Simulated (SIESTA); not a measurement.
# A series of single points on Hf

System: Hf (P6₃/mmc, 2 atoms in the cell).
Method: Kohn-Sham DFT of a periodic cell, PBEsol, PseudoDojo 0.4 standard, converted to PSML, no spin polarisation (SIESTA 5.4.2).

The 7 runs differ only in the geometry, by an even scaling of the cell at fixed fractional positions. The structure derives from an entry of the Crystallography Open Database.

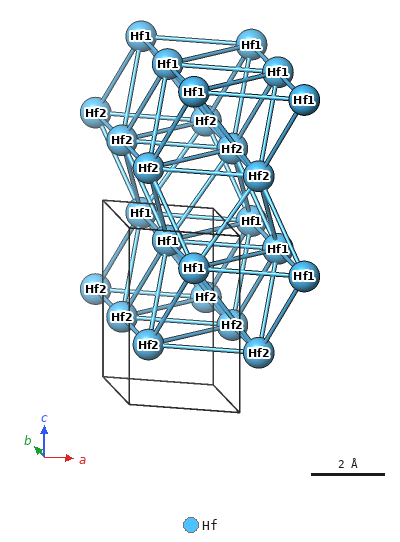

Figure 1. The structure of run 4 (ball-and-stick view of the cell of the calculation, repeated 2 × 3 × 2, seen slightly off an axis; atoms are numbered from 1 in the order of the input). An atom can appear more than once, as a periodic image.

## Input of run 4
```
SystemName                      Hafnium
SystemLabel                     Hf
NumberOfSpecies                 1
NumberOfAtoms                   2
%block ChemicalSpeciesLabel
  1  72 Hf
%endblock ChemicalSpeciesLabel

LatticeConstant                 1.0 Ang
%block LatticeVectors
     3.1967000000     0.0000000000     0.0000000000
    -1.5983500000     2.7684234083     0.0000000000
     0.0000000000     0.0000000000     5.0578000000
%endblock LatticeVectors
AtomicCoordinatesFormat         Fractional
%block AtomicCoordinatesAndAtomicSpecies
     0.6666666667     0.3333333333     0.7500000000  1  Hf
     0.3333333333     0.6666666667     0.2500000000  1  Hf
%endblock AtomicCoordinatesAndAtomicSpecies

%block kgrid.MonkhorstPack
   10   0   0  0.0
    0  10   0  0.0
    0   0   5  0.0
%endblock kgrid.MonkhorstPack
XC.Functional                   GGA
XC.Authors                      PBEsol
PAO.BasisSize                   DZP
PAO.EnergyShift                 0.003 Ry
Mesh.Cutoff                     800 Ry
OccupationFunction              FD
ElectronicTemperature           0.05 eV
MaxSCFIterations                120
SCF.MustConverge                false
SCF.Mixer.Method                Pulay
SCF.Mixer.Weight                0.25
SCF.Mixer.History               8
SCF.DM.Tolerance                5.0e-05
SCF.H.Tolerance                 1.0e-03 eV
WriteForces                     true
Charge.Mulliken                 end
Charge.Hirshfeld                end
Charge.Voronoi                  end
SaveRho                         true
SaveElectrostaticPotential      true
%block PAO.Basis
  Hf 5
  n=5 0 2
    3.241 0.000
  n=6 0 2
    8.114 0.000
  n=5 1 2
    3.929 0.000
  n=6 1 1
    8.114
  n=5 2 2
    7.842 0.000
%endblock PAO.Basis
```

Command:
```bash
siesta < Hf.fdf > Hf.out 2>&1
```

Lattice vectors (Å) and fractional positions of run 4:
```
   3.196700    0.000000    0.000000
  -1.598350    2.768423    0.000000
   0.000000    0.000000    5.057800
Hf  0.666667  0.333333  0.750000
Hf  0.333333  0.666667  0.250000
```

Run 3 has the same physical settings and fractional positions; its lattice vectors (Å) are:
```
   3.175245    0.000000    0.000000
  -1.587622    2.749843    0.000000
   0.000000    0.000000    5.023854
```

## Results, with one run withheld

| run | volume per atom (Å³) | free energy per atom, from the lowest run given (meV) | pressure (GPa) |
| --- | --- | --- | --- |
| 1 | 21.037 | 7.19 | 4.02 |
| 2 | 21.485 | 0.00 | 1.18 |
| 3 | 21.933 | ? | ? |
| 4 | 22.380 | 6.98 | −3.53 |
| 5 | 22.828 | 19.92 | −5.68 |
| 6 | 23.276 | 38.46 | −7.53 |
| 7 | 23.723 | 61.91 | −9.20 |

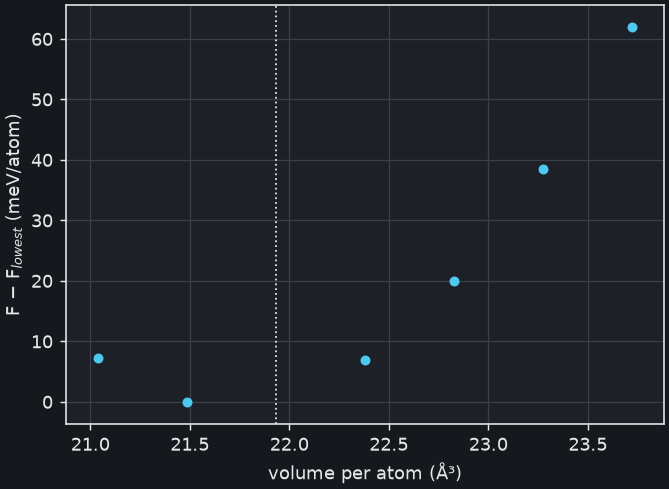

Figure 2. Free energy per atom of the runs given; the dotted line marks run 3.

What should run 3 give?

A cubic polynomial in V^(−2/3) (the Birch–Murnaghan form), fitted to the 6 runs given, misses them by at most 0.03 meV per atom. With x = V^(−2/3) − 0.12577 Å⁻², it reads F = 7.9038 − 6287.6 x + 1.1388e+06 x² − 1.7635e+06 x³ (meV per atom). At run 3 it gives 0.15 meV per atom, and the run itself gives 0.25. The slope of the fit gives a pressure −dF/dV of −1.29 GPa there, and the run prints −1.27 GPa. The fit has its minimum at 21.697 Å³ per atom, where V d²F/dV² gives 122 GPa. Cell shape and fractional positions are held, so this is the stiffness under even scaling; the relaxed bulk modulus wasn't computed.

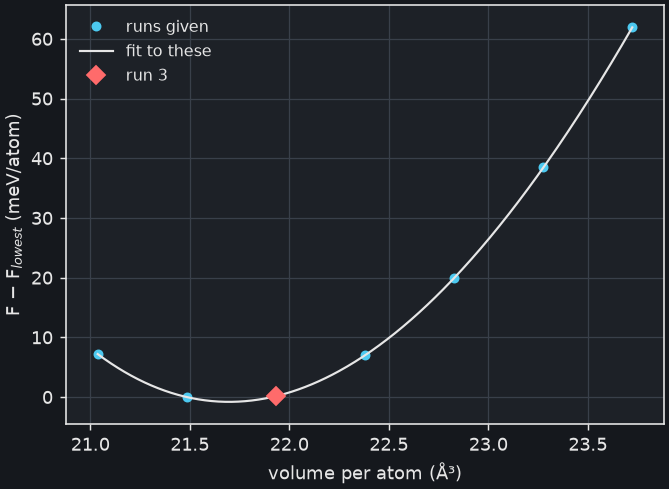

Figure 3. The fit and the withheld run.

## Some lines of the output (run 3)
```
[...]
outcell: Cell volume (Ang**3)        :     43.8654
stepf: Fermi-Dirac step function
siesta: Etot    =     -3067.578661
siesta: FreeEng =     -3067.588764
        iscf     Eharris(eV)        E_KS(eV)     FreeEng(eV)     dDmax    Ef(eV) dHmax(eV)
siesta: E_KS(eV) =            -3067.9807
siesta: E_KS - E_eggbox =     -3067.9807
siesta: Etot    =     -3067.980749
siesta: FreeEng =     -3067.990647
siesta:         Fermi =      -4.684819
siesta: Cell volume =         43.865403 Ang**3
    Orbital volume contribution        =           3.077646 eV
```

Notes: Points of doubt noted for this run: mulliken charges mean little with such far-reaching orbitals. Spin–orbit coupling is left out, which matters for Hf. With a small basis of atomic orbitals these values can differ much from converged plane-wave results.

Time and hardware: 7 timed runs behind this (PBEsol single point; inputs of 2 atoms) needed 62 to 76 s of wall time each (median 67 s), on one thread of Arm Neoverse V1. The hosts were shared, so the times are rough.
